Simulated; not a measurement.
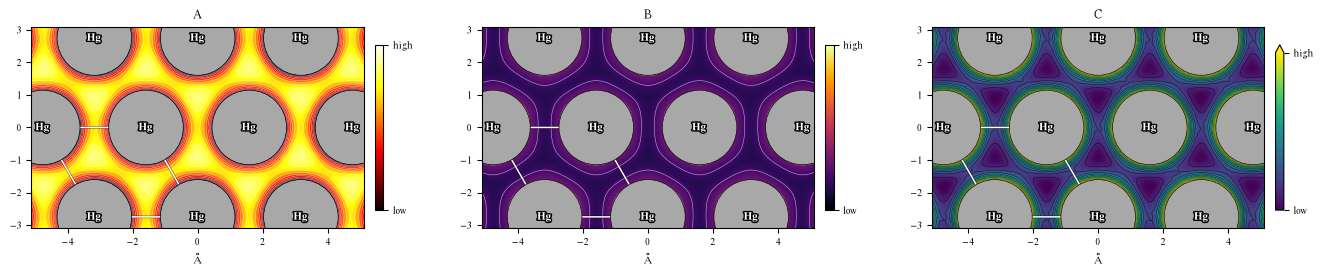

Hg: 3 fields on the (001) plane of the conventional cell, with unlabelled colour scales. Grey discs cover the atomic cores.

Space group P6₃/mmc; a cell that goes back to a database of computed crystals (as listed there, or changed since), not necessarily the ambient phase.

Computed with an electronic-structure code, DFT PBE+D3(BJ), scalar-relativistic, plane waves, PAW.

```yaml
crystal:
  lattice:
    - [3.17431, 0.00000, 0.00000]
    - [-1.58715, 2.74903, 0.00000]
    - [0.00000, 0.00000, 5.42362]
  atoms:
    - { symbol: Hg, position: [0.66667, 0.33333, 0.75000] }
    - { symbol: Hg, position: [0.33333, 0.66667, 0.25000] }
```

Q: The panels show electron localisation function, electrostatic potential energy of an electron and valence pseudo-density in some order. Assign them.

A: Panel A: electrostatic potential energy of an electron (low next to the atoms, rising into the space between them). Panel B: electron localisation function. Panel C: valence pseudo-density. From the grid: Hg–Hg (3.17 Å): ρ at the midpoint is about 0.17 e/Å³; the ELF is about 0.15 at the midpoint: no localised pair shows between them.

The PBE+D3(BJ) single point behind this (2 atoms in its input) needed 13 s of wall time on one thread of Arm Neoverse V1. The command was `dft run input.yaml --threads 1 --pin off --max-ram 2048MiB --backend cpu --events-out ev --progress --plain --runs-dir out`. The host was shared, so the time is rough. The program was a development build.
